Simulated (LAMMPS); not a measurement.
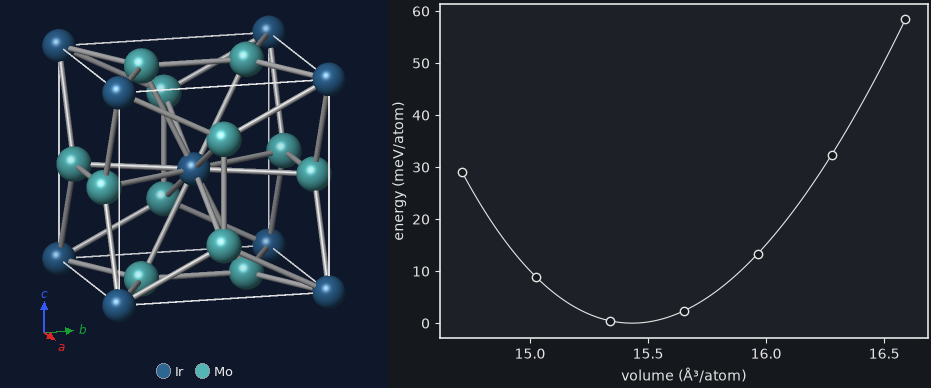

The plot gives the computed energy against volume for Mo₃Ir, space group Pm-3n (No. 223). The conventional cell is drawn beside the plot.

The given structure:
```cif
data_structure
_symmetry_space_group_name_H-M 'P 1'
_symmetry_Int_Tables_number 1
_cell_length_a 5.0028
_cell_length_b 5.0028
_cell_length_c 5.0028
_cell_angle_alpha 90.000
_cell_angle_beta 90.000
_cell_angle_gamma 90.000
_cell_volume 125.21
loop_
_atom_site_label
_atom_site_type_symbol
_atom_site_fract_x
_atom_site_fract_y
_atom_site_fract_z
_atom_site_occupancy
Ir1 Ir 0.00000 0.00000 0.00000 1
Ir2 Ir 0.50000 0.50000 0.50000 1
Mo1 Mo 0.00000 0.50000 0.75000 1
Mo2 Mo 0.00000 0.50000 0.25000 1
Mo3 Mo 0.75000 0.00000 0.50000 1
Mo4 Mo 0.25000 0.00000 0.50000 1
Mo5 Mo 0.50000 0.75000 0.00000 1
Mo6 Mo 0.50000 0.25000 0.00000 1
```

Calculation (LAMMPS 22 Jul 2025 update 4): interatomic potential or force field; energies at scaled volumes of the given cell, shape and fractions fixed unless a setting frees them, counted from the fit's minimum, third-order Birch-Murnaghan fit.

method MEAM; potentials library.meam.

This calculation gives: equilibrium volume 15.43 Å³/atom and bulk modulus 250 GPa.

Now Ir is replaced by Si on all its sites, which gives SiMo₃ in the same structure. How do these quantities change?

The equilibrium volume falls from 15.43 to 14.40 Å³/atom (−6.7 %) and the bulk modulus falls from 250 to 230 GPa (−8.0 %).

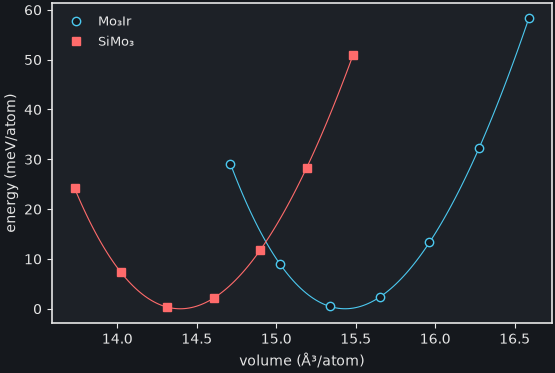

The two results together.

For both, limits of the calculation: cross terms by mixing rule.

V0 and the bulk modulus come from third-order Birch–Murnaghan fits.

Two timed runs behind this took 0.09 s of wall time each, on one thread of Arm Neoverse V1 or Arm Neoverse V2. Launch command: `lmp -in in.lammps -log none -nocite`. The hosts were shared with other jobs, which can slow a run.
